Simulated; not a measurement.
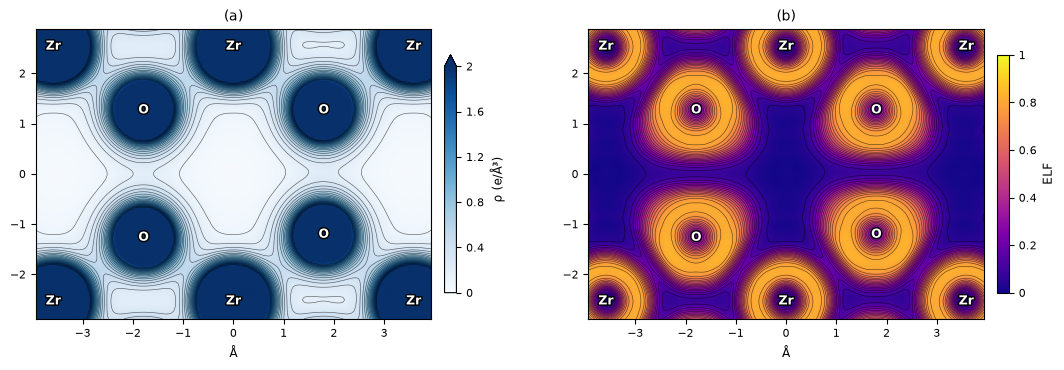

*ZrO2. (a) valence pseudo-density; (b) electron localisation function on the (100) plane of the conventional cell.*

Space group Cmm2; changed on purpose from its base cell (atom 5 (O) moved +0.060 A along Cartesian [1 0 0]); not relaxed (largest force 0.7 eV/Å); computed pressure about 7 GPa in this cell.

Theory: DFT PBE, scalar-relativistic, plane waves, PAW.

The density is the valence pseudo-density of a PAW calculation; it isn't the true density close to the nuclei.

What does the map show?

Answer. The plane passes through Zr and O nuclei. Zr–O (2.23 Å): ρ is about 0.5 e/Å³ halfway; the ELF peaks at about 0.85 in the valence shell of O, 0.6 Å from its nucleus, and drops to about 0.20 between the two atoms; no shared electron pair shows on this line. Between the atoms the lowest density in this plane is 0.02 e/Å³. The features right at Zr lie inside the PAW spheres, where the map follows smoothed inner orbitals and isn't to be read closely.

Cost: the PBE single point behind this (12 atoms in its input) took 26 s on 2 threads of Arm Neoverse V2, with a peak memory of 0.56 GiB. The host was shared with other jobs. The program was a development build.
